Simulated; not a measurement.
HfO₂

Input file:

```
crystal:
  lattice:
    - [0.0, 2.6214375, 2.685375]
    - [2.6214375, 0.0, 2.685375]
    - [2.6214375, 2.6214375, 0.0]
  atoms:
    - { symbol: Hf, position: [0.0, 0.0, 0.0] }
    - { symbol: O, position: [0.25, 0.25, 0.25] }
    - { symbol: O, position: [0.75, 0.75, 0.75] }
basis:
  ecutwfc: 500
kpoints:
  mp_grid: { grid: [8, 8, 8] }
hamiltonian:
  xc: r2scan
scf:
  occupations: { method: gaussian, width: 0.05 }
output:
  forces: true
  stress: true
  eigenvalues: true
  write_density: true
  write_potential: true
  elf: true
  volumetric_format: npy
```

Run with:

```sh
dft run input.yaml --threads 1 --pin off --max-ram 2560MiB --backend cpu --events-out ev --progress --plain --runs-dir out
```

Below, planes, directions and counts refer to the conventional cell (a = 3.71 Å, b = 3.71 Å, c = 5.37 Å, α = 90.00°, β = 90.00°, γ = 90.00°).

Space group I4/mmm; changed on purpose from its base cell (strain +0.025 along x and y, +0.050 along z, atoms carried along); computed pressure about −27 GPa in this cell.

Method: DFT r2SCAN, scalar-relativistic, plane waves, PAW.

**What will maps of the valence pseudo-density and electron localisation function show?**

Hf–O (2.29 Å): the density is about 0.45 e/Å³ at the midpoint; the ELF peaks at about 0.85 in the valence shell of O, 0.7 Å from its nucleus, and drops to about 0.15 between the two atoms (no shared electron pair shows on this line).

**Metal or insulator at this level of theory?**

It is gapped, with a Kohn–Sham gap of 3.8 eV at the computed k-points, an upper bound to the gap of this method.

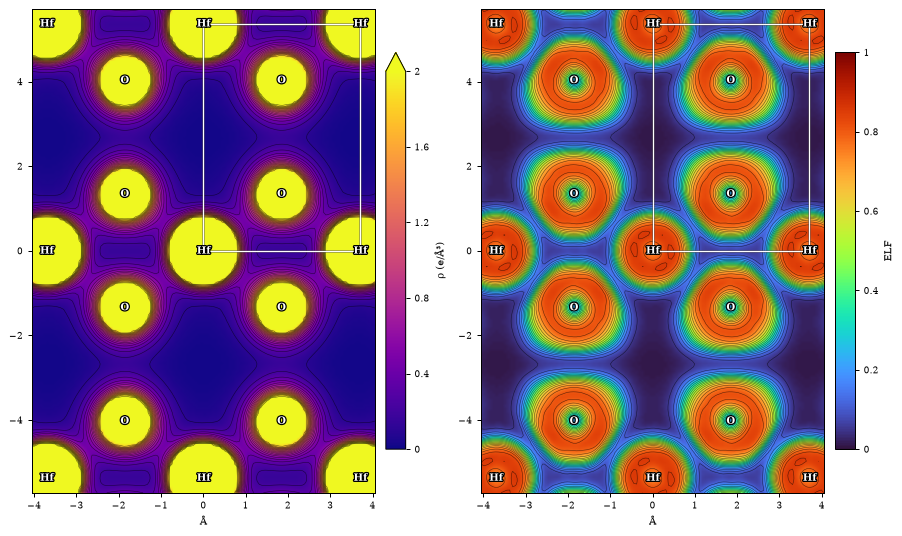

Computed valence pseudo-density and electron localisation function on the (100) plane of the conventional cell, in this order. 

Timing: the r2SCAN single point behind this (3 atoms in its input) took 9.3 s of wall time on one thread of Arm Neoverse V1, with a peak memory of 0.45 GiB. The host was shared, and the program was a development build.
